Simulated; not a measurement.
Run report: Ti₁₆BO₃₁ (charge −1), single-point calculation (part 3 of 3)

Continued. System: Ti₁₆BO₃₁ (defect cell, 48 atoms in the cell, total charge −1). Method: DFT PBE, scalar-relativistic, plane waves, PAW, spin-polarised; cutoff 420 eV, 2×2×2 k-mesh, Gaussian smearing of 0.05 eV, collinear spins. The structure derives from a Materials Project entry.

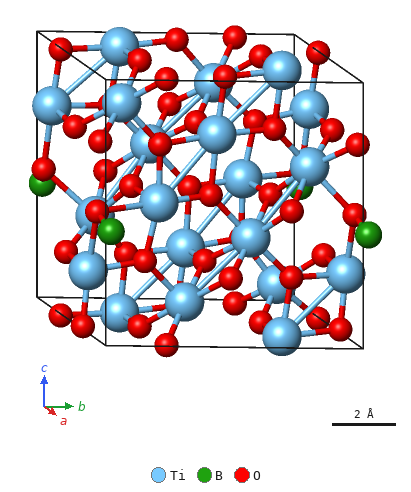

Figure 1. The structure as given in the input (ball-and-stick view of the cell of the calculation, seen slightly off an axis). An atom can appear more than once, as a periodic image.

The program's output, continued
```
  k-point 0 ↑: bands = ["-47.7800", "-47.7465", "-47.7407", "-47.7274", "-47.7156", "-47.7099", "-47.7083", "-47.7062", "-47.7035", "-47.6992", "-47.6888", "-47.6878", "-47.6688", "-47.6533", "-47.6242", "-47.4329", "-24.3653", "-24.2895", "-24.2824", "-24.2587", "-24.2079", "-24.1437", "-24.1402", "-24.1286", "-24.1038", "-24.0837", "-24.0670", "-24.0638", "-24.0602", "-24.0493", "-24.0444", "-24.0396", "-24.0340", "-24.0265", "-24.0241", "-23.9945", "-23.9864", "-23.9849", "-23.9811", "-23.9789",
      "-23.9702", "-23.9586", "-23.9462", "-23.9412", "-23.9376", "-23.9313", "-23.9222", "-23.9205", "-23.9095", "-23.9032", "-23.8995", "-23.8961", "-23.8881", "-23.8868", "-23.8815", "-23.8787", "-23.8747", "-23.8634", "-23.8457", "-23.8333", "-23.8293", "-23.8040", "-23.7594", "-23.6466", "-10.5117", "-9.7399", "-9.1505", "-8.6544", "-8.5988", "-8.5912", "-8.5302", "-8.4080", "-8.3279", "-8.1862", "-8.1323", "-8.0994", "-8.0542", "-8.0488", "-8.0320", "-8.0099",
      "-7.9774", "-7.9603", "-7.9389", "-7.9087", "-7.8619", "-7.8322", "-7.8084", "-7.7679", "-7.7404", "-7.7216", "-7.6433", "-7.6143", "-7.5879", "-7.5809", "-7.3625", "2.0388", "2.9636", "3.1119", "3.4409", "3.5438", "3.6010", "3.7503", "3.7790", "3.8862", "4.0792", "4.1469", "4.1564", "4.2018", "4.2345", "4.2659", "4.3024", "4.3314", "4.4230", "4.4518", "4.4771", "4.5151", "4.5249", "4.5604", "4.6729", "4.7042",
      "4.7390", "4.7643", "4.7812", "4.8590", "4.8677", "5.0282", "5.0506", "5.0715", "5.0961", "5.1235", "5.2089", "5.2316", "5.2578", "5.3278", "5.3779", "5.3808", "5.4948", "5.5367", "5.6698", "5.7215", "5.7543", "5.8055", "5.8397", "5.8939", "5.9747", "6.0514", "6.0602", "6.1091", "6.1364", "6.1675", "6.2514", "6.2703", "6.3461", "6.3569", "6.4167", "6.4277", "6.4761", "6.5222", "6.6337", "6.6980",
      "6.7081", "6.7671", "6.9816", "6.9974", "7.0443", "7.0494", "7.1166", "7.2220", "7.2420", "7.2947", "7.3307", "7.3431", "7.3597", "7.3841", "7.4185", "7.5247", "7.5331", "7.6275", "7.6418", "7.7969", "7.8862", "7.9224", "7.9986", "8.0487", "8.0854", "8.1605", "8.2052", "8.6196", "9.6769", "10.8078", "10.9020", "10.9160", "11.0626", "11.1769", "11.1929", "11.2474", "11.3151", "11.3281", "11.4106", "11.4498",
      "11.4855", "11.5033", "11.5498", "11.5844", "11.6344", "11.6704", "11.6905", "11.7085", "11.7837", "11.8085", "11.8641", "11.8732", "11.9524", "11.9809", "11.9968", "12.0821", "12.1009", "12.1378", "12.1640", "12.2015", "12.2248", "12.2372", "12.2775", "12.2809", "12.2936", "12.3107", "12.3442", "12.4278", "12.4539", "12.5830", "12.6130", "12.6664", "12.7578", "12.8013", "12.8204", "12.9396", "13.3254", "13.4804", "13.6460", "13.7040"]
  k-point 1 ↑: bands = ["-47.7796", "-47.7492", "-47.7380", "-47.7238", "-47.7203", "-47.7124", "-47.7098", "-47.7039", "-47.7022", "-47.6963", "-47.6925", "-47.6857", "-47.6688", "-47.6536", "-47.6241", "-47.4329", "-24.3294", "-24.2894", "-24.2696", "-24.2476", "-24.2212", "-24.2033", "-24.1985", "-24.1468", "-24.1267", "-24.1040", "-24.0932", "-24.0440", "-24.0400", "-24.0329", "-24.0288", "-24.0279", "-24.0249", "-24.0173", "-24.0034", "-23.9861", "-23.9824", "-23.9757", "-23.9594", "-23.9540",
      "-23.9506", "-23.9442", "-23.9400", "-23.9358", "-23.9328", "-23.9287", "-23.9266", "-23.9168", "-23.9047", "-23.9011", "-23.8999", "-23.8964", "-23.8912", "-23.8874", "-23.8853", "-23.8815", "-23.8792", "-23.8780", "-23.8634", "-23.8603", "-23.8294", "-23.8009", "-23.7779", "-23.6474", "-10.5055", "-9.7349", "-9.0447", "-8.8687", "-8.6025", "-8.5501", "-8.4963", "-8.3829", "-8.3086", "-8.2717", "-8.2011", "-8.1510", "-8.0758", "-8.0562", "-8.0289", "-7.9861",
      "-7.9666", "-7.9256", "-7.8695", "-7.8587", "-7.8101", "-7.7882", "-7.7829", "-7.7519", "-7.7381", "-7.7263", "-7.7240", "-7.6781", "-7.6347", "-7.4384", "-7.4208", "2.0481", "3.0307", "3.2066", "3.4777", "3.5537", "3.6673", "3.7667", "3.8057", "3.8064", "3.9517", "4.0658", "4.0922", "4.1728", "4.2251", "4.2531", "4.2854", "4.3312", "4.3886", "4.3988", "4.4460", "4.4894", "4.5329", "4.5516", "4.5806", "4.6099",
      "4.6748", "4.7107", "4.7473", "4.7988", "4.8868", "4.9333", "4.9631", "4.9901", "5.0215", "5.0641", "5.1312", "5.1784", "5.2425", "5.3375", "5.3990", "5.4922", "5.5735", "5.6015", "5.7053", "5.7481", "5.7751", "5.8421", "5.9016", "5.9771", "6.0520", "6.1203", "6.2254", "6.2601", "6.2894", "6.3871", "6.4448", "6.4709", "6.4978", "6.5134", "6.5386", "6.5732", "6.6338", "6.6574", "6.6941", "6.7155",
      "6.7461", "6.7660", "6.8390", "6.9994", "7.0569", "7.0674", "7.0931", "7.1640", "7.1983", "7.2340", "7.2586", "7.2703", "7.2926", "7.3398", "7.3815", "7.4526", "7.4962", "7.5830", "7.6289", "7.6942", "7.7442", "7.7887", "7.8126", "7.8965", "7.9066", "7.9804", "8.3007", "8.4615", "9.7054", "10.8112", "11.0740", "11.1319", "11.1570", "11.2164", "11.2271", "11.2590", "11.2865", "11.3141", "11.3570", "11.4105",
      "11.4497", "11.4785", "11.5169", "11.5388", "11.6098", "11.6988", "11.7195", "11.7298", "11.7547", "11.7798", "11.8384", "11.8862", "11.9172", "11.9508", "11.9857", "12.0450", "12.0692", "12.0786", "12.1329", "12.1411", "12.1613", "12.2050", "12.2438", "12.2552", "12.2856", "12.2923", "12.3505", "12.4619", "12.4728", "12.5266", "12.5744", "12.6428", "12.7282", "12.7830", "12.8841", "13.1259", "13.2744", "13.6045", "13.7467", "13.7727"]
  k-point 2 ↑: bands = ["-47.7796", "-47.7494", "-47.7379", "-47.7238", "-47.7202", "-47.7134", "-47.7079", "-47.7041", "-47.7031", "-47.6961", "-47.6925", "-47.6856", "-47.6690", "-47.6535", "-47.6241", "-47.4329", "-24.3299", "-24.2890", "-24.2695", "-24.2467", "-24.2228", "-24.2036", "-24.1982", "-24.1466", "-24.1264", "-24.1085", "-24.0878", "-24.0456", "-24.0385", "-24.0348", "-24.0339", "-24.0259", "-24.0160", "-24.0114", "-24.0040", "-23.9888", "-23.9837", "-23.9761", "-23.9609", "-23.9563",
      "-23.9523", "-23.9472", "-23.9426", "-23.9398", "-23.9375", "-23.9268", "-23.9234", "-23.9147", "-23.9052", "-23.9010", "-23.8960", "-23.8933", "-23.8913", "-23.8876", "-23.8858", "-23.8804", "-23.8787", "-23.8777", "-23.8634", "-23.8608", "-23.8292", "-23.8018", "-23.7775", "-23.6475", "-10.5043", "-9.7340", "-9.0452", "-8.8960", "-8.6046", "-8.5168", "-8.4542", "-8.3859", "-8.3583", "-8.2674", "-8.1923", "-8.1635", "-8.0703", "-8.0626", "-8.0403", "-7.9979",
      "-7.9490", "-7.9229", "-7.8644", "-7.8417", "-7.8176", "-7.7993", "-7.7793", "-7.7537", "-7.7368", "-7.7217", "-7.7163", "-7.6667", "-7.6574", "-7.4388", "-7.4186", "2.0359", "3.0379", "3.1721", "3.4570", "3.5903", "3.7043", "3.7433", "3.7947", "3.8363", "3.9509", "4.0522", "4.0789", "4.1649", "4.2340", "4.2466", "4.2787", "4.3092", "4.3487", "4.3931", "4.4419", "4.4459", "4.5027", "4.5610", "4.6029", "4.6511",
      "4.6576", "4.7176", "4.7382", "4.7650", "4.8502", "4.9323", "4.9433", "4.9846", "5.0308", "5.0758", "5.1904", "5.2225", "5.3058", "5.3557", "5.4263", "5.4967", "5.5308", "5.6729", "5.7121", "5.8098", "5.8159", "5.9226", "5.9652", "6.0331", "6.0689", "6.1049", "6.1695", "6.2374", "6.3537", "6.3801", "6.4087", "6.4391", "6.4931", "6.5118", "6.5359", "6.5733", "6.6169", "6.6697", "6.6741", "6.6978",
      "6.7425", "6.8025", "6.8462", "6.9836", "7.0128", "7.0633", "7.0935", "7.1216", "7.1497", "7.2290", "7.2462", "7.2712", "7.2982", "7.3072", "7.3520", "7.4067", "7.4532", "7.5388", "7.6360", "7.6672", "7.7078", "7.8093", "7.8440", "7.8662", "7.9300", "8.0138", "8.3023", "8.4890", "9.6704", "10.8004", "11.0330", "11.0878", "11.1664", "11.1911", "11.2303", "11.2391", "11.2818", "11.3323", "11.3383", "11.4499",
      "11.4759", "11.5021", "11.5395", "11.5963", "11.6364", "11.6735", "11.7021", "11.7156", "11.7945", "11.8049", "11.8374", "11.8754", "11.9277", "11.9489", "12.0037", "12.0104", "12.0842", "12.1126", "12.1326", "12.1480", "12.1685", "12.2078", "12.2362", "12.2689", "12.2947", "12.3131", "12.3535", "12.4283", "12.4807", "12.4912", "12.5767", "12.6628", "12.7118", "12.7927", "12.8547", "13.1285", "13.2948", "13.5703", "13.7372", "13.7822"]
  k-point 7 ↓: bands = ["-47.5668", "-47.5590", "-47.5251", "-47.4892", "-47.4868", "-47.4837", "-47.4809", "-47.4721", "-47.4595", "-47.4299", "-47.4105", "-47.4097", "-47.3495", "-47.3403", "-47.3055", "-47.2540", "-24.1973", "-24.1023", "-24.0943", "-24.0608", "-24.0311", "-23.9390", "-23.9160", "-23.9108", "-23.8894", "-23.8825", "-23.8631", "-23.8503", "-23.8449", "-23.8275", "-23.8142", "-23.8088", "-23.8066", "-23.7666", "-23.7421", "-23.7354", "-23.7326", "-23.7274", "-23.7251", "-23.7189",
      "-23.7122", "-23.7004", "-23.6994", "-23.6957", "-23.6923", "-23.6913", "-23.6763", "-23.6624", "-23.6604", "-23.6509", "-23.6437", "-23.6391", "-23.6376", "-23.6343", "-23.6234", "-23.6119", "-23.5867", "-23.5610", "-23.5465", "-23.5336", "-23.5125", "-23.4744", "-23.4490", "-23.4037", "-10.4837", "-9.7507", "-8.7650", "-8.6626", "-8.5889", "-8.5523", "-8.4943", "-8.4681", "-8.4406", "-8.4024", "-8.2951", "-8.2004", "-8.1357", "-8.0893", "-8.0775", "-8.0607",
      "-8.0259", "-7.9183", "-7.8938", "-7.8253", "-7.8148", "-7.7976", "-7.7791", "-7.7663", "-7.7616", "-7.7515", "-7.7391", "-7.6996", "-7.6199", "-7.5509", "-7.4103", "2.0949", "3.0570", "3.1789", "3.4612", "3.8907", "3.9179", "3.9758", "3.9823", "4.0332", "4.0618", "4.0835", "4.1117", "4.1705", "4.2095", "4.3260", "4.3516", "4.4268", "4.4704", "4.5502", "4.6036", "4.6382", "4.6906", "4.7688", "4.8363", "4.8625",
      "4.9051", "4.9165", "4.9778", "5.0092", "5.0414", "5.0788", "5.1359", "5.1442", "5.2139", "5.2870", "5.3378", "5.3890", "5.4155", "5.4362", "5.4778", "5.4919", "5.5132", "5.5303", "5.6180", "5.6438", "5.6700", "5.7241", "5.7490", "5.8001", "5.8442", "5.8978", "5.9289", "5.9503", "6.0030", "6.0784", "6.1862", "6.2837", "6.3071", "6.3540", "6.4120", "6.4705", "6.5410", "6.5665", "6.6260", "6.6376",
      "6.7118", "6.7717", "6.8107", "6.8799", "6.8942", "6.9461", "6.9943", "7.0211", "7.0519", "7.0878", "7.1157", "7.1806", "7.2665", "7.3561", "7.4012", "7.4201", "7.5154", "7.5704", "7.6497", "7.6634", "7.7210", "7.8338", "7.9352", "7.9542", "8.0149", "8.0477", "8.0605", "8.1299", "9.7858", "11.1963", "11.2154", "11.2372", "11.2621", "11.3427", "11.4502", "11.4971", "11.5651", "11.5851", "11.6278", "11.6474",
      "11.6841", "11.7440", "11.7812", "11.8787", "11.8951", "12.0115", "12.0700", "12.1017", "12.1421", "12.1623", "12.2112", "12.2776", "12.3012", "12.3214", "12.3630", "12.3954", "12.4231", "12.4606", "12.4748", "12.4967", "12.5255", "12.5675", "12.6370", "12.6588", "12.7036", "12.7167", "12.7757", "12.8503", "12.8578", "12.9056", "12.9229", "12.9505", "13.0196", "13.0276", "13.0572", "13.0782", "13.0888", "13.6299", "13.7160", "13.9264"]
--- Löwdin populations: 48 sites ---
  site symbol       q [e]    m [muB]
     0     Ti     10.6913     0.2427
     1     Ti     10.7238     0.3629
     2     Ti     10.8027     0.1442
     3     Ti     10.6917     0.2495
     4     Ti     10.7517     0.2403
     5     Ti     10.6915     0.1615
     6     Ti     10.6920     0.2596
     7     Ti     10.7257     0.4106
     8     Ti     10.7629     0.2135
     9     Ti     10.7028     0.2960
    10     Ti     10.7009     0.3179
    11     Ti     10.7011     0.3253
    12     Ti     10.7127     0.3381
    13     Ti     10.7057     0.2323
    14     Ti     10.7068     0.3157
    15     Ti     10.7017     0.2528
    16      B      2.9150    -0.0037
    17      O      6.6889    -0.0162
    18      O      6.6857    -0.0211
    19      O      6.6501    -0.0211
    20      O      6.5792    -0.0016
    21      O      6.6678    -0.0186
    22      O      6.6492    -0.0162
    23      O      6.6448    -0.0171
    24      O      6.6550    -0.0199
    25      O      6.6871    -0.0156
    26      O      6.6860    -0.0188
    27      O      6.6434    -0.0157
    28      O      6.6901    -0.0127
    29      O      6.6530    -0.0195
    30      O      6.6654    -0.0182
    31      O      6.6396    -0.0143
    32      O      6.6426    -0.0134
    33      O      6.6483    -0.0171
    34      O      6.6678    -0.0171
    35      O      6.6731    -0.0138
    36      O      6.6607    -0.0157
    37      O      6.6159    -0.0160
    38      O      6.6416    -0.0141
    39      O      6.5781    -0.0044
    40      O      6.6732    -0.0170
    41      O      6.6203    -0.0146
    42      O      6.6551    -0.0128
    43      O      6.6745    -0.0211
    44      O      6.6759    -0.0193
    45      O      6.6490    -0.0239
    46      O      6.6666    -0.0094
    47      O      6.6701    -0.0190
  spilling = 0.003461 (of n_electrons = 382.000000)
--- Bader charges: 48 sites ---
  site symbol  charge [e]  shift [e]    m [muB]
     0     Ti      2.2024     0.0033     0.2079
     1     Ti      2.1615     0.0032     0.3121
     2     Ti      2.0353     0.0051     0.1249
     3     Ti      2.2032     0.0032     0.2138
     4     Ti      2.1281     0.0056     0.2084
     5     Ti      2.2057     0.0040     0.1389
     6     Ti      2.2019     0.0031     0.2227
     7     Ti      2.1490     0.0029     0.3529
     8     Ti      2.0928     0.0047     0.1848
     9     Ti      2.1818     0.0037     0.2547
    10     Ti      2.1863     0.0031     0.2732
    11     Ti      2.1892     0.0034     0.2801
    12     Ti      2.1842     0.0032     0.2898
    13     Ti      2.1814     0.0047     0.2002
    14     Ti      2.1883     0.0035     0.2714
    15     Ti      2.1894     0.0038     0.2168
    16      B      1.2905     0.0005    -0.0002
    17      O     -1.1785     0.0016     0.0013
    18      O     -1.1832     0.0017    -0.0005
    19      O     -1.1698     0.0021     0.0124
    20      O     -1.5027     0.0003     0.0080
    21      O     -1.1802     0.0019     0.0073
    22      O     -1.1557     0.0022     0.0060
    23      O     -1.1596     0.0022     0.0068
    24      O     -1.1756     0.0022     0.0050
    25      O     -1.1807     0.0017     0.0006
    26      O     -1.1839     0.0016     0.0003
    27      O     -1.1867     0.0015     0.0047
    28      O     -1.2041     0.0018     0.0042
    29      O     -1.1702     0.0021     0.0065
    30      O     -1.1804     0.0019     0.0045
    31      O     -1.1580     0.0024     0.0048
    32      O     -1.1702     0.0028     0.0059
    33      O     -1.1618     0.0021     0.0033
    34      O     -1.1854     0.0019     0.0039
    35      O     -1.1877     0.0021     0.0067
    36      O     -1.1716     0.0020     0.0097
    37      O     -1.1337     0.0029     0.0044
    38      O     -1.1578     0.0027     0.0045
    39      O     -1.4784     0.0005     0.0065
    40      O     -1.1706     0.0017    -0.0011
    41      O     -1.1307     0.0033     0.0073
    42      O     -1.1693     0.0024     0.0099
    43      O     -1.1745     0.0017    -0.0008
    44      O     -1.1735     0.0017     0.0000
    45      O     -1.1686     0.0022     0.0086
    46      O     -1.2014     0.0024     0.0060
    47      O     -1.1664     0.0019    -0.0019
  estimated error of the sums over rays = 7.4e-4 e
```

Results in brief

| quantity | value |
| --- | --- |
| outcome | converged |
| electrons treated | 382 |
| free energy | −57793.0443 eV |
| Fermi energy | 11.124 eV |
| gap on the k-point mesh | none (metallic) |
| net moment of the cell | 3.90 μB |
| integrated absolute moment | 4.76 μB |
| largest force (length of the vector) | 0.469 eV/Å |
| hardware | 4 threads of Arm Neoverse N1, 98 GiB of memory available, shared host |
| wall time | 8 min (CPU time 32 min) |
| peak memory | 3.4 GiB |

Remarks

The cell is charged and computed with a neutralising background, so its energy and pressure depend on the cell and aren't those of a real crystal.
